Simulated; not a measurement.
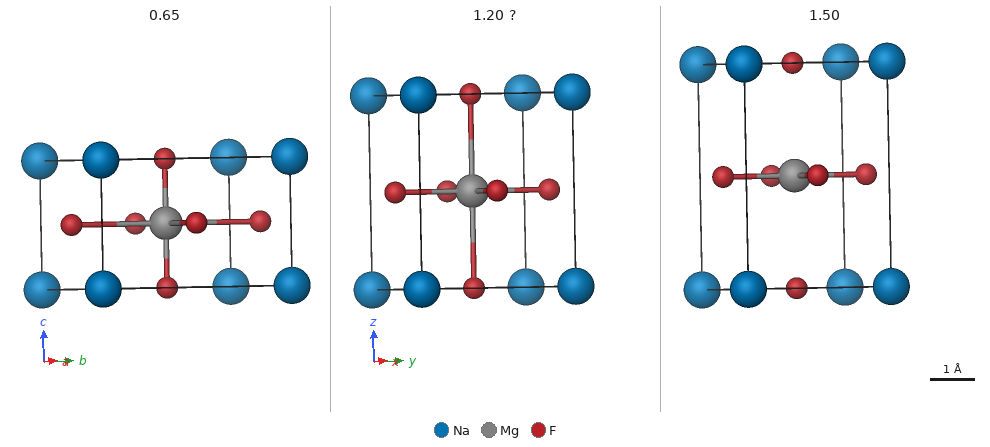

Solid NaMgF$_{3}$ (Pm-3m): the ratio of the cell's length along z to its lengths across, counted as 1 for the reference, is changed at fixed volume (a tetragonal or Bain path), with the atoms kept at their fractional coordinates. x, y and z are the Cartesian axes of the input. A ball-and-stick model of the cell of the calculation, seen along the a axis, with a slight tilt.

Theory: DFT PBEsol, scalar-relativistic, plane waves, PAW. (plane-wave cutoff 420 eV; k-point mesh 6 × 6 × 6; occupations gaussian; smearing width 0.05 eV; no spin polarisation). Energies (free energies at the smearing named) are counted from the cell as listed in its source, which wasn't relaxed.

| axial ratio over its reference value | ΔE (meV/atom) |
| --- | --- |
| 0.650 | 973 |
| 0.707 | 543 |
| 0.780 | 235 |
| 0.850 | 88 |
| 0.920 | 21 |
| 0.960 | 5 |
| 1.000 | 0 |
| 1.050 | 6 |
| 1.100 | 22 |
| 1.200 | ? |
| 1.300 | 150 |
| 1.414 | 257 |
| 1.500 | 353 |

> One row is withheld. What is its energy?

A straight line between the two neighbours gives 86 meV/atom. A cubic through the four nearest rows (1.050, 1.100, 1.300, 1.414) gives, with Lagrange weights, (−0.4703)(6) + (1.0223)(22) + (0.5632)(150) + (−0.1151)(257) = 75 meV/atom. The calculation gives 75 meV/atom, so the cubic is right to the digits shown and the straight line 11 meV/atom too high, as the curve bends upwards here.

The whole profile:

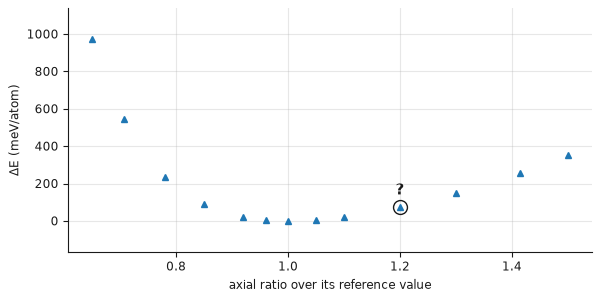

Cost: 13 of the runs behind this (PBEsol single point; inputs of 5 atoms) needed 3.5 to 6.4 s of wall time each (median 5.9 s), on one thread (processor not recorded). The program was a development build.
